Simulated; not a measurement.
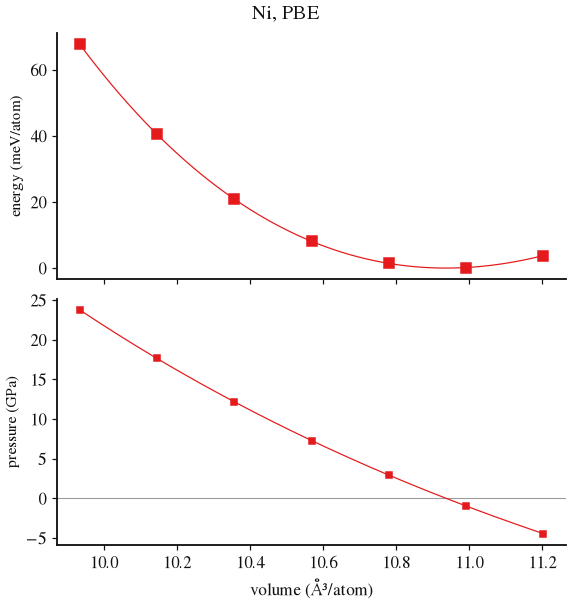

Computed with an electronic-structure code: plane-wave DFT, collinear spins; energies at scaled volumes of the given cell, shape and fractions fixed, counted from the fit's minimum, third-order Birch-Murnaghan fit. Level: PBE, collinear spin.

```csv
setting,value
k mesh,12×12×7
occupations,Fermi–Dirac
smearing width,0.05 eV
potentials,built-in PAW
wave cutoff,420 eV
density cutoff,1680 eV
```

Cell as given: a = 2.448 Å, b = 2.448 Å, c = 4.073 Å, α = 90.00°, β = 90.00°, γ = 120.00°; 2 atoms.

**Figure.** Energy and pressure against volume for Ni, space group P6_3/mmc (No. 194).

A third-order Birch–Murnaghan fit gives V0 = 10.94 Å³/atom, B0 = 196 GPa and B′ = 4.8. The energy is 67.69 meV/atom at volume 9.93 Å³/atom and 3.78 meV/atom at 11.20 Å³/atom; the lowest computed point is at volume 10.99 Å³/atom (0.16 meV/atom), and no other minimum shows. The pressure falls from 23.75 GPa at volume 9.93 Å³/atom to −4.45 GPa at 11.20 Å³/atom, and changes sign near 10.94 Å³/atom.

Note: shape and atomic fractions are frozen while scaling, which makes layered, chain and framework solids too stiff.

Run time: the PBE equation of state behind this (2 atoms in its input) took 24 s on 2 threads of Arm Neoverse V2. The host was shared, so the time is rough. The program was a development build.
